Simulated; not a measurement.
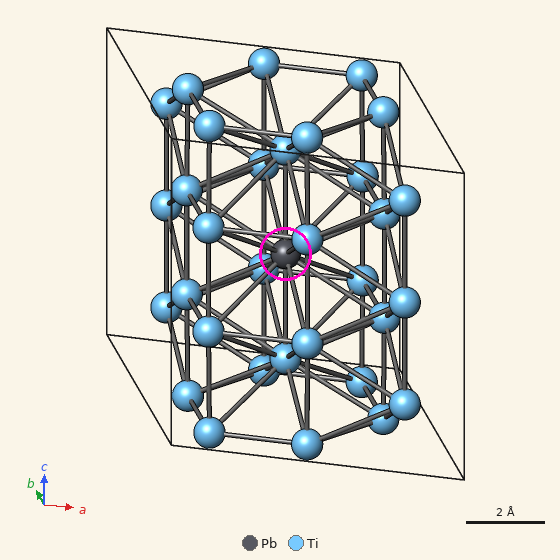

The structure above is drawn in ball-and-stick style and viewed from a general direction. The wireframe shows the supercell. The host is Ti, in a cell of 27 sites, and the cell is neutral. A ring marks the defect's site.

Question: Spot the defect.

Answer: Lead on a titanium site (a substitutional impurity). It is bonded to 14 Ti at about 2.9 to 3.0 Å.

The atoms were relaxed in the host's cell with DFT PBE, scalar-relativistic, plane waves, PAW.

Time and hardware: the PBE relaxation behind this took 53 s (wall time) on 4 threads of Intel Xeon Platinum 8581C (Emerald Rapids). Shared machine; development build.
